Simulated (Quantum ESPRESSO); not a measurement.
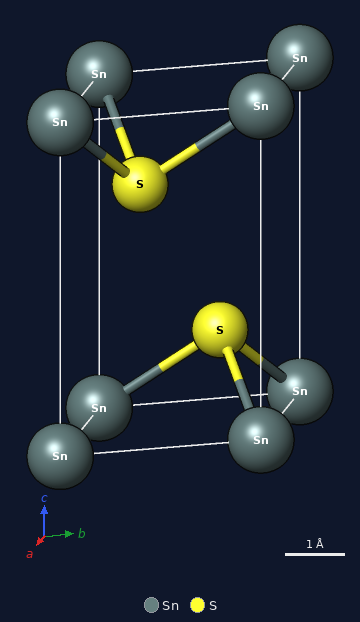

**Figure 1.** The structure as given in the input (ball-and-stick view of the cell of the calculation, seen slightly off an axis). An atom can appear more than once, as a periodic image. Near neighbours in the periodic cell (some may lie outside the picture): Sn has 6 S at 2.56 Å; S has 3 Sn at 2.56 Å.

**SnS2: single-point calculation**

System: SnS2 (P-3m1, 3 atoms in the cell).
Method: Kohn-Sham DFT of a periodic cell, PBE, SG15 PBE 1.2, no spin polarisation (Quantum ESPRESSO 7.5).

The structure derives from an entry of the Crystallography Open Database.

## Input
```
&CONTROL
  calculation = 'scf'
  prefix = 'pwscf'
  outdir = './tmp'
  pseudo_dir = './pseudo'
  tprnfor = .true.
  tstress = .true.
  disk_io = 'nowf'
/
&SYSTEM
  ibrav = 0
  nat = 3
  ntyp = 2
  ecutwfc = 70
  nbnd = 20
  occupations = 'smearing'
  smearing = 'fd'
  degauss = 0.00367493
/
&ELECTRONS
  conv_thr = 6d-10
  electron_maxstep = 120
  mixing_beta = 0.5
/
ATOMIC_SPECIES
Sn   118.7100 Sn_ONCV_PBE-1.2.upf
S     32.0600 S_ONCV_PBE-1.2.upf
CELL_PARAMETERS angstrom
   3.6390000000    0.0000000000    0.0000000000
  -1.8195000000    3.1514664444    0.0000000000
   0.0000000000    0.0000000000    5.8680000000
ATOMIC_POSITIONS crystal
Sn     0.0000000000    0.0000000000    0.0000000000
S      0.6666666667    0.3333333333    0.7500000000
S      0.3333333333    0.6666666667    0.2500000000
K_POINTS automatic
4 4 2 0 0 0
```

Hardware: 2 threads of Arm Neoverse V1, 24 GiB of memory available, shared host.

Command:
```bash
OMP_NUM_THREADS=1 mpirun -n 2 pw.x -nk 2 -in pw.in > pw.out
```

## Output
```
This program is part of the open-source Quantum ESPRESSO suite
     for quantum simulation of materials; please cite
         "P. Giannozzi et al., J. Phys.:Condens. Matter 21 395502 (2009);
         "P. Giannozzi et al., J. Phys.:Condens. Matter 29 465901 (2017);
         "P. Giannozzi et al., J. Chem. Phys. 152 154105 (2020);
          URL
     in publications or presentations arising from this work. More details at

     Message from routine setup:
     using ibrav=0 with symmetry is DISCOURAGED, use correct ibrav instead

     K-points division:     npool     =       2
     Subspace diagonalization in iterative solution of the eigenvalue problem:
     a serial algorithm will be used

     G-vector sticks info
     --------------------
     sticks:   dense  smooth     PW     G-vecs:    dense   smooth      PW
     Sum         913     913    253                35915    35915    5527

     Using Slab Decomposition

     bravais-lattice index     =            0
     lattice parameter (alat)  =       6.8767  a.u.
     unit-cell volume          =     454.1313 (a.u.)^3
     number of atoms/cell      =            3
     number of atomic types    =            2
     number of electrons       =        26.00
     number of Kohn-Sham states=           20
     kinetic-energy cutoff     =      70.0000  Ry
     charge density cutoff     =     280.0000  Ry
     scf convergence threshold =      6.0E-10
     mixing beta               =       0.5000
     number of iterations used =            8  plain     mixing
     Exchange-correlation= PBE
                           (   1   4   3   4   0   0   0)

     celldm(1)=   6.876713  celldm(2)=   0.000000  celldm(3)=   0.000000
     celldm(4)=   0.000000  celldm(5)=   0.000000  celldm(6)=   0.000000

     crystal axes: (cart. coord. in units of alat)
               a(1) = (   1.000000   0.000000   0.000000 )
               a(2) = (  -0.500000   0.866025   0.000000 )
               a(3) = (   0.000000   0.000000   1.612531 )

     reciprocal axes: (cart. coord. in units 2 pi/alat)
               b(1) = (  1.000000  0.577350 -0.000000 )
               b(2) = (  0.000000  1.154701  0.000000 )
               b(3) = (  0.000000 -0.000000  0.620143 )

     PseudoPot. # 1 for Sn read from file:
     Sn_ONCV_PBE-1.2.upf
     Pseudo is Norm-conserving, Zval = 14.0
     Generated using ONCVPSP code by D. R. Hamann
     Using radial grid of  602 points,  6 beta functions with:
                l(1) =   0
                l(2) =   0
                l(3) =   1
                l(4) =   1
                l(5) =   2
                l(6) =   2

     PseudoPot. # 2 for S  read from file:
     S_ONCV_PBE-1.2.upf
     Pseudo is Norm-conserving, Zval =  6.0
     Generated using ONCVPSP code by D. R. Hamann
     Using radial grid of  602 points,  4 beta functions with:
                l(1) =   0
                l(2) =   0
                l(3) =   1
                l(4) =   1

     atomic species   valence    mass     pseudopotential
     Sn               14.00   118.71000     Sn( 1.00)
     S                 6.00    32.06000     S ( 1.00)

     12 Sym. Ops., with inversion, found

   Cartesian axes

     site n.     atom                  positions (alat units)
         1        Sn     tau(   1) = (   0.0000000   0.0000000   0.0000000  )
         2        S      tau(   2) = (   0.5000000   0.2886751   1.2093982  )
         3        S      tau(   3) = (  -0.0000000   0.5773503   0.4031327  )

     number of k points=     8  Fermi-Dirac smearing, width (Ry)=  0.0037
                       cart. coord. in units 2pi/alat
        k(    1) = (   0.0000000   0.0000000   0.0000000), wk =   0.0625000
        k(    2) = (   0.0000000   0.0000000  -0.3100716), wk =   0.0625000
        k(    3) = (   0.0000000   0.2886751   0.0000000), wk =   0.3750000
        k(    4) = (   0.0000000   0.2886751  -0.3100716), wk =   0.3750000
        k(    5) = (   0.0000000  -0.5773503   0.0000000), wk =   0.1875000
        k(    6) = (   0.0000000  -0.5773503  -0.3100716), wk =   0.1875000
        k(    7) = (   0.2500000   0.4330127   0.0000000), wk =   0.3750000
        k(    8) = (   0.2500000   0.4330127  -0.3100716), wk =   0.3750000

     Dense  grid:    35915 G-vectors     FFT dimensions: (  40,  40,  60)

     Initial potential from superposition of free atoms

     starting charge      25.8927, renormalised to      26.0000
     Starting wfcs are random

     Self-consistent Calculation

     iteration #  1     ecut=    70.00 Ry     beta= 0.50
     Davidson diagonalization with overlap
     ethr =  1.00E-02,  avg # of iterations =  9.0

     Threshold (ethr) on eigenvalues was too large:
     Diagonalizing with lowered threshold

     Davidson diagonalization with overlap
     ethr =  6.98E-04,  avg # of iterations =  2.8

     total energy              =    -161.56990563 Ry
     estimated scf accuracy    <       0.17160837 Ry

     iteration #  2     ecut=    70.00 Ry     beta= 0.50
     Davidson diagonalization with overlap
     ethr =  6.60E-04,  avg # of iterations =  2.6

     total energy              =    -161.61221921 Ry
     estimated scf accuracy    <       0.04465704 Ry

     iteration #  3     ecut=    70.00 Ry     beta= 0.50
     Davidson diagonalization with overlap
     ethr =  1.72E-04,  avg # of iterations =  4.2

     total energy              =    -161.62215813 Ry
     estimated scf accuracy    <       0.00301945 Ry

     iteration #  4     ecut=    70.00 Ry     beta= 0.50
     Davidson diagonalization with overlap
     ethr =  1.16E-05,  avg # of iterations =  5.6

     total energy              =    -161.62247717 Ry
     estimated scf accuracy    <       0.00046097 Ry

     iteration #  5     ecut=    70.00 Ry     beta= 0.50
     Davidson diagonalization with overlap
     ethr =  1.77E-06,  avg # of iterations =  3.0

     total energy              =    -161.62250031 Ry
     estimated scf accuracy    <       0.00000862 Ry

     iteration #  6     ecut=    70.00 Ry     beta= 0.50
     Davidson diagonalization with overlap
     ethr =  3.31E-08,  avg # of iterations =  3.2

     total energy              =    -161.62250493 Ry
     estimated scf accuracy    <       0.00000112 Ry

     iteration #  7     ecut=    70.00 Ry     beta= 0.50
     Davidson diagonalization with overlap
     ethr =  4.29E-09,  avg # of iterations =  2.0

     total energy              =    -161.62250514 Ry
     estimated scf accuracy    <       0.00000004 Ry

     iteration #  8     ecut=    70.00 Ry     beta= 0.50
     Davidson diagonalization with overlap
     ethr =  1.39E-10,  avg # of iterations =  3.8

     total energy              =    -161.62250516 Ry
     estimated scf accuracy    <          6.2E-09 Ry

     iteration #  9     ecut=    70.00 Ry     beta= 0.50
     Davidson diagonalization with overlap
     ethr =  2.40E-11,  avg # of iterations =  2.1

     total energy              =    -161.62250516 Ry
     estimated scf accuracy    <          1.0E-09 Ry

     iteration # 10     ecut=    70.00 Ry     beta= 0.50
     Davidson diagonalization with overlap
     ethr =  3.87E-12,  avg # of iterations =  2.0

     End of self-consistent calculation

          k = 0.0000 0.0000 0.0000 (  4475 PWs)   bands (ev):

   -13.5945 -13.5945 -13.5434 -13.5191 -13.5191  -6.4064  -4.3056   1.8045
     6.8368   6.8368   7.0980   7.0980   7.4934   9.4355  11.1594  12.9371
    12.9371  16.4281  17.0195  17.0195

          k = 0.0000 0.0000-0.3101 (  4458 PWs)   bands (ev):

   -13.5945 -13.5945 -13.5432 -13.5192 -13.5192  -6.2332  -4.6810   2.9064
     5.5380   6.7480   6.7480   7.2374   7.2374  10.5941  11.2341  12.6742
    12.6742  16.2853  16.4611  16.4611

          k = 0.0000 0.2887 0.0000 (  4490 PWs)   bands (ev):

   -13.6314 -13.5666 -13.5421 -13.5142 -13.5127  -5.7199  -3.8948   1.7408
     3.9831   5.2846   5.5956   7.2934   7.3249  10.0971  12.2016  13.6720
    13.8189  14.6960  16.3087  17.7762

          k = 0.0000 0.2887-0.3101 (  4488 PWs)   bands (ev):

   -13.6316 -13.5666 -13.5422 -13.5140 -13.5127  -5.5558  -4.2016   2.0141
     4.2128   5.7409   5.8584   6.1547   7.0718   9.8381  12.6548  13.8052
    13.9216  14.8397  16.5505  17.3928

          k = 0.0000-0.5774 0.0000 (  4498 PWs)   bands (ev):

   -13.6739 -13.5593 -13.5572 -13.4873 -13.4850  -4.4553  -3.7861   0.5795
     3.0655   4.7174   4.9024   6.4285   7.1742   9.1954  11.9893  13.4315
    13.6330  15.1374  17.9474  18.6155

          k = 0.0000-0.5774-0.3101 (  4496 PWs)   bands (ev):

   -13.6742 -13.5594 -13.5572 -13.4873 -13.4848  -4.3527  -3.8571   0.4127
     2.6090   5.0659   5.6565   6.7282   6.8199   8.9767  12.2120  13.0521
    13.8697  14.4589  18.2739  19.1567

          k = 0.2500 0.4330 0.0000 (  4497 PWs)   bands (ev):

   -13.6399 -13.5847 -13.5382 -13.5159 -13.4856  -4.5832  -3.6265   0.6837
     3.4960   4.0319   5.1220   5.7217   6.7457   9.7793  13.9905  14.2014
    14.5562  14.8451  15.3845  17.8457

          k = 0.2500 0.4330-0.3101 (  4484 PWs)   bands (ev):

   -13.6401 -13.5848 -13.5382 -13.5158 -13.4854  -4.4654  -3.7542   0.7063
     3.1690   3.8856   4.7016   6.8379   7.0518  10.3352  12.7528  13.4542
    14.3165  15.5487  16.4415  16.7967

     the Fermi energy is     8.2145 ev

!    total energy              =    -161.62250516 Ry
     estimated scf accuracy    <          2.9E-11 Ry
     smearing contrib. (-TS)   =      -0.00000001 Ry
     internal energy E=F+TS    =    -161.62250515 Ry

     The total energy is F=E-TS. E is the sum of the following terms:
     one-electron contribution =     -64.37085318 Ry
     hartree contribution      =      44.15122898 Ry
     xc contribution           =     -23.83019357 Ry
     ewald contribution        =    -117.57268739 Ry

     convergence has been achieved in  10 iterations

     Forces acting on atoms (cartesian axes, Ry/au):

     atom    1 type  1   force =     0.00000000   -0.00000000    0.00000000
     atom    2 type  2   force =     0.00000000   -0.00000000   -0.00852056
     atom    3 type  2   force =    -0.00000000   -0.00000000    0.00852056

     Total force =     0.012050     Total SCF correction =     0.000014

     Computing stress (Cartesian axis) and pressure

          total   stress  (Ry/bohr**3)                   (kbar)     P=       45.66
   0.00034600   0.00000000   0.00000000           50.90        0.00        0.00
   0.00000000   0.00034600   0.00000000            0.00       50.90        0.00
   0.00000000   0.00000000   0.00023915            0.00        0.00       35.18

=------------------------------------------------------------------------------=
   JOB DONE.
=------------------------------------------------------------------------------=
```

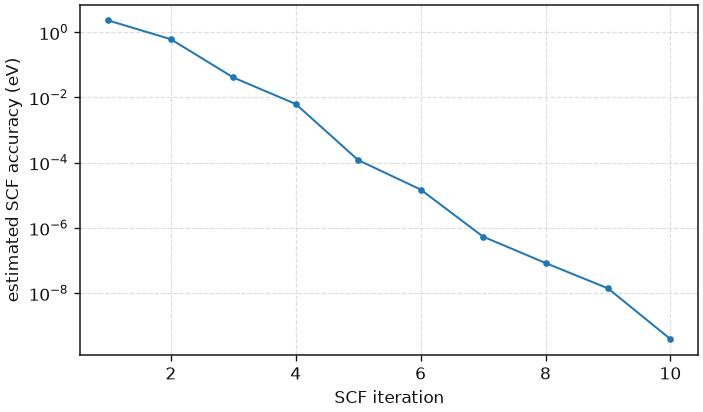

**Figure 2.** Convergence of the self-consistent field: estimated SCF accuracy against the iteration. The field takes 10 iterations in all.

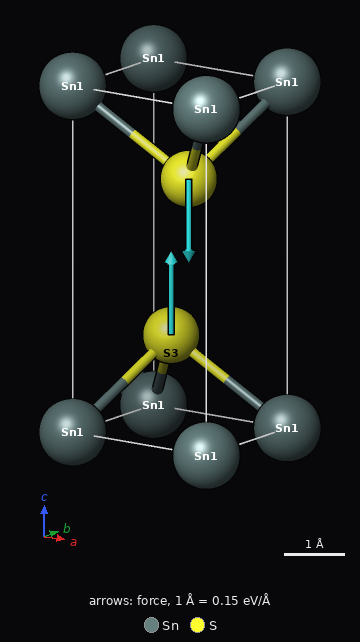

**Figure 3.** Forces on the atoms as teal arrows (ball-and-stick view of the cell of the calculation, seen slightly off an axis; atoms are numbered from 1 in the order of the input). The largest act on S2, S3 (0.22 eV/Å). The geometry is not a stationary point of this energy.

## Results in brief

```csv
quantity,value
outcome,converged
space group (tolerance 0.01 Å),P-3m1 (164)
electrons treated,26
free energy,−2198.9862 eV
Fermi energy,8.214 eV
gap on the k-point mesh,1.48 eV
pressure,4.57 GPa
largest force (length of the vector),0.219 eV/Å
wall time,7.6 s (CPU time 15 s)
peak memory,0.16 GiB
```

Points of doubt noted for this run: coarse mesh.
